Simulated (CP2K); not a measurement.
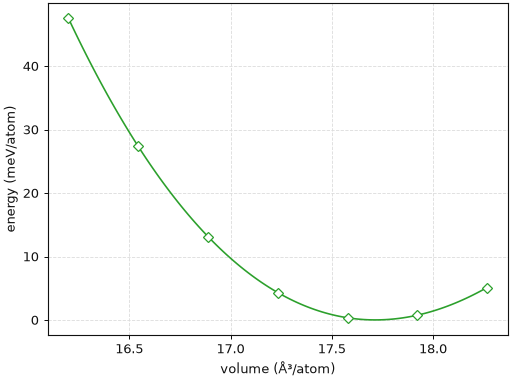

The figure shows the energy against volume for ScS, space group Fm-3m (No. 225).

Starting cell:
```
CELL_PARAMETERS angstrom
3.65291 0.00000 0.00000
1.82646 3.16352 0.00000
1.82646 1.05451 2.98259
ATOMIC_POSITIONS crystal
Sc 0.50000 0.50000 0.50000
S 0.00000 0.00000 0.00000
```

How it was computed, with CP2K 2026.2: DFT in Gaussian orbitals with a plane-wave density, no spin polarisation; energies at scaled volumes of the given cell, shape and fractions fixed, counted from the fit's minimum, third-order Birch-Murnaghan fit. Level: PBE.

| setting | value |
| --- | --- |
| k mesh | 9×9×9 |
| occupations | Fermi–Dirac |
| smearing width | 0.05 eV |
| potentials | GTH PBE with UZH TZVP basis |
| density cutoff | 6123 eV |
| program settings | ngrids 5, basis sets Sc TZVP-MOLOPT-PBE-GTH-q11, basis sets S TZVP-MOLOPT-PBE-GTH-q6, cutoff ry 450 Ry, rel cutoff ry 60 Ry |

This calculation gives: equilibrium volume 17.71 Å³/atom and bulk modulus 100 GPa.

Now the level changes from PBE to PBEsol. What happens?

The equilibrium volume falls from 17.71 to 17.07 Å³/atom (−3.6 %) and the bulk modulus rises from 100 to 110 GPa (+10 %).

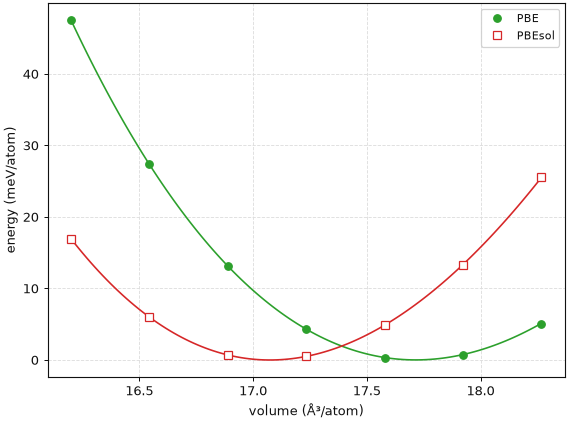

The two results together.

V0 and the bulk modulus come from third-order Birch–Murnaghan fits.

Wall-clock times with 2 atoms in the input: PBEsol equation of state, 4.5 min on 2 threads of Arm Neoverse V2; PBE equation of state, 7.1 min on one thread of Intel Xeon Platinum 8488C (Sapphire Rapids). The times give a sense of scale, and aren't a controlled comparison. The hosts were shared with other jobs, which can slow a run.
